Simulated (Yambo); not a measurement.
System: zincblende AlAs, space group F-43m, 2 atoms in the primitive cell; cubic a = 5.661 Å. Starting point: PBE, PseudoDojo 0.4 SR PBE stringent, no spin polarisation, no spin-orbit coupling, 4×4×4 k mesh, 1415 eV cutoff, fixed occupations (Yambo 5.3.0). Many-body step: HF with cutoff of exchange and Vxc 104 Ry.

In PBE the smallest gap over these k points is 1.44 eV, with direct gaps of 2.05 eV at Γ and 3.61 eV at X.

What does HF give?

Over the k points that were corrected, the smallest gap goes from 1.44 eV in PBE (Γ to X) to 6.91 eV in HF (Γ to X), a change of +5.47 eV (+380 %). Counted from the valence top, the lowest empty level moves by +5.97 eV at Γ and +5.47 eV at X: a spread of 0.50 eV on a mean of 5.72 eV, so one scissor shift describes this level only roughly. Only two empty levels a point were corrected, so a higher one could drop under them. The top filled level also moves against the valence top, by −0.91 eV at X.

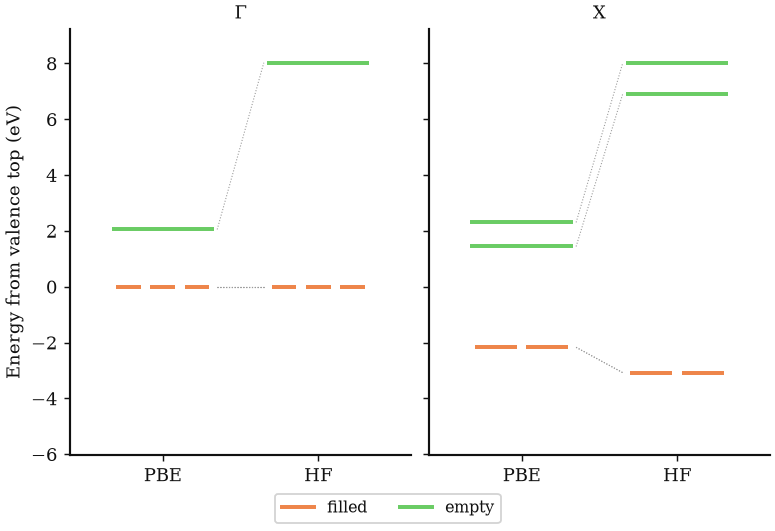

Levels at Γ and X in PBE and in HF, each set counted from its own valence top. Only the states that were corrected are drawn, so degenerate partners can be missing.

```csv
k point,PBE direct gap (eV),HF direct gap (eV)
Γ,2.05,8.02
X,3.61,9.99
```

Hartree-Fock has no screening and overstates gaps by far. The k mesh is coarse (spacing up to 0.48 Å⁻¹), so the values aren't converged. Spin-orbit coupling is left out, which matters for As.

Cost: a run of the Yambo calculation behind this (2 atoms in its input) took 4.3 s of wall time on one thread of Intel Xeon 6975P-C (Granite Rapids). The host was shared, so the time is rough. The ground-state run before it isn't counted.
